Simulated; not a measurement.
SiNi2O4 (Fd-3m, No. 227): coordinates from a relaxation with DFT, PAW plane waves, lda.

```
Ni Si O
1.0
     7.92917    0.00000    0.00000
     0.00000    7.92917    0.00000
     0.00000    0.00000    7.92917
Ni Si O
16 8 32
Direct
  0.12500 0.12500 0.12500
  0.62500 0.37500 0.87500
  0.87500 0.87500 0.12500
  0.87500 0.12500 0.87500
  0.12500 0.62500 0.62500
  0.62500 0.87500 0.37500
  0.87500 0.37500 0.62500
  0.87500 0.62500 0.37500
  0.62500 0.12500 0.62500
  0.12500 0.37500 0.37500
  0.37500 0.87500 0.62500
  0.37500 0.12500 0.37500
  0.62500 0.62500 0.12500
  0.12500 0.87500 0.87500
  0.37500 0.37500 0.12500
  0.37500 0.62500 0.87500
  0.75000 0.75000 0.75000
  0.00000 0.50000 0.00000
  0.75000 0.25000 0.25000
  0.00000 0.00000 0.50000
  0.25000 0.75000 0.25000
  0.50000 0.50000 0.50000
  0.25000 0.25000 0.75000
  0.50000 0.00000 0.00000
  0.87025 0.87025 0.87025
  0.37975 0.12025 0.12025
  0.12975 0.12975 0.87025
  0.12025 0.37975 0.12025
  0.37025 0.12975 0.62975
  0.87975 0.37975 0.87975
  0.62975 0.87025 0.62975
  0.62025 0.12025 0.87975
  0.87025 0.37025 0.37025
  0.37975 0.62025 0.62025
  0.12975 0.62975 0.37025
  0.12025 0.87975 0.62025
  0.37025 0.62975 0.12975
  0.87975 0.87975 0.37975
  0.62975 0.37025 0.12975
  0.62025 0.62025 0.37975
  0.37025 0.87025 0.37025
  0.87975 0.12025 0.62025
  0.62975 0.12975 0.37025
  0.62025 0.37975 0.62025
  0.87025 0.12975 0.12975
  0.37975 0.37975 0.37975
  0.12975 0.87025 0.12975
  0.12025 0.12025 0.37975
  0.37025 0.37025 0.87025
  0.87975 0.62025 0.12025
  0.62975 0.62975 0.87025
  0.62025 0.87975 0.12025
  0.87025 0.62975 0.62975
  0.37975 0.87975 0.87975
  0.12975 0.37025 0.62975
  0.12025 0.62025 0.87975
```

**What will a projected-potential map along [111] show? Computed as the sum of neutral-atom potentials (tabulated electron scattering factors, B = 0.3 Å²) projected along the beam and smoothed by 0.25 Å; brighter is more positive. The display is stretched by a gamma of 0.7; percentages refer to the linear signal.**

The columns repeat on a hexagonal net with a repeat of 3.24 Å (plane group p6mm). The brightest columns hold 1 Ni + 2 Si + 2 O per repeat; in falling brightness follow 1 Ni + 2 O (about 55 %). Brightness is counted from the darkest point of the image. The shortest distance between visible columns is 1.62 Å in projection. Along the beam the structure repeats every 13.73 Å (by the cell; the image doesn't show it).

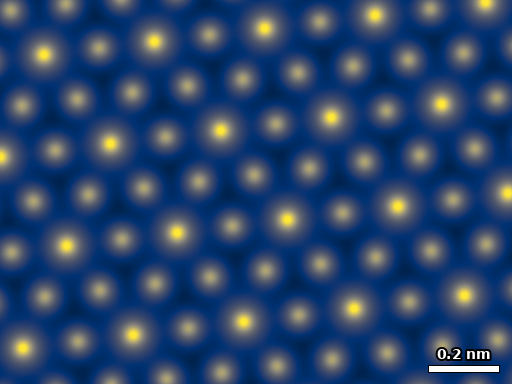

The simulated image.

**What mean inner potential do neutral atoms give for this crystal?**

About 21 V (the sum of the forward scattering factors over the cell volume; bonding usually lowers the true value).

Run time: the run behind this (14 atoms in its input) took 2.2 min of wall time on 2 threads of Arm Neoverse V2, with a peak memory of 0.56 GiB. Launch command: `dft run input.yaml --threads 2 --pin off --max-ram 4096MiB --backend cpu --events-out ev --progress --plain --runs-dir out`. The host was shared, so the time is rough. The program was a development build.
